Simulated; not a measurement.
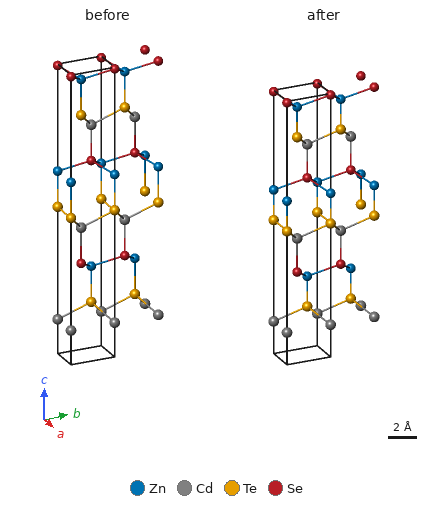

Left: a symmetric starting cell of ZnCdTeSe. Right: the same structure after one change, at the same scale. Style: ball-and-stick. Shown: the conventional cell (3 times the calculation's cell), repeated 1 × 2 × 1 with one cell outlined, slightly off an axis. Lengths and directions refer to the drawn axes.

Theory: DFT PBEsol, scalar-relativistic, plane waves, PAW. Settings: plane-wave cutoff 420 eV; k-point mesh 12 × 12 × 12; occupations gaussian; smearing width 0.1 eV; no spin polarisation.

Q: Which change leads from the left to the right?

A: The cell is strained by −9.1 % along c and −0.1 % across it (volume −9.2 %) and atoms are displaced by up to 0.17 Å (root mean square over those that move 0.13 Å) relative to the cell: Cd 0.08 Å along +c, Zn 0.17 Å along −c. No relaxation follows. The starting cell wasn't computed here and needn't be at equilibrium, so the pressure needn't be due to the change alone.

Q: What does the change do?

A: The pressure is 5.0 GPa (not all of it need come from the change, since the unchanged cell can be under pressure at this level too). The principal stresses (compression positive) are 15.6 GPa along c and −0.3 GPa across it. The largest force is 3.6 eV/Å, on the Zn atom, along +c. The forces point partly back along the displacements (cosine −0.69). Among the bonded contacts that change: Te–Zn 2.671 → 2.259 Å, Cd–Se 2.671 → 2.508 Å, Cd–Te 2.791 → 2.715 Å, Se–Zn 2.613 → 2.642 Å. The space group stays R3m (No. 160).

Run time: the PBEsol single point behind this (4 atoms in its input) took 2 min (wall time) on one thread (processor not recorded). Launch command: `dft run input.yaml --threads 1 --pin off --max-ram 1331MiB --backend cpu --events-out ev --progress --plain --runs-dir out`. The program was a development build.
